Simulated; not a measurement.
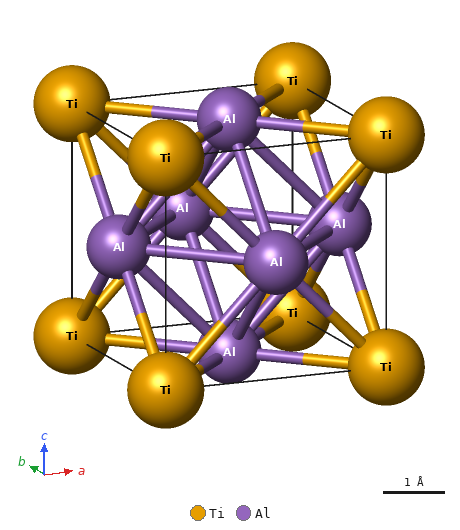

This is a symmetric starting cell of TiAl3. Style: ball-and-stick. Shown: the cell of the calculation, slightly off an axis.

The calculation used DFT PBEsol, scalar-relativistic, plane waves, PAW. (plane-wave cutoff 420 eV; k-point mesh 9 × 9 × 9; occupations gaussian; smearing width 0.1 eV; no spin polarisation)

Now this is done to it. The cell is strained by +0.3 % along [1 −1 1] and +6.3 % across it (volume +13.3 %), the atoms keeping their fractional coordinates. No relaxation follows. The starting cell wasn't computed here and needn't be at equilibrium, so the pressure needn't be due to the change alone.

Question: Predict the response.

Answer: The pressure is −10.8 GPa (not all of it need come from the change, since the unchanged cell can be under pressure at this level too). The principal stresses (compression positive) are −7.0 GPa along [1 −1 1] and −12.7 GPa across it. All forces vanish by symmetry. Some distances before and after: Al–Ti 2.797 → 2.863 to 2.973 Å, Al–Al 2.797 → 2.863 to 2.973 Å. The space group (tolerance 0.01 Å) goes from Pm-3m (No. 221) to R-3m (No. 166).

The changed structure in the same view:

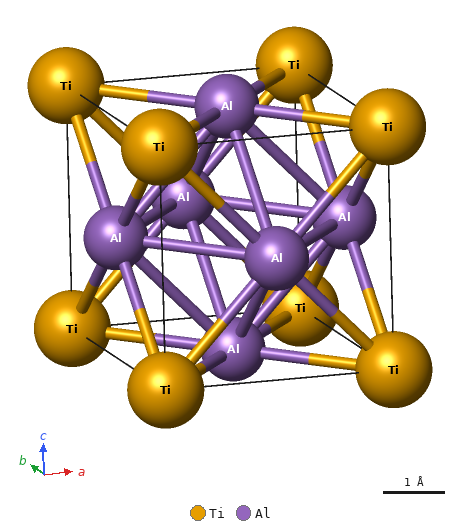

Cost: the PBEsol single point behind this (4 atoms in its input) needed 4.8 s of wall time on one thread (processor not recorded). The program was a development build.
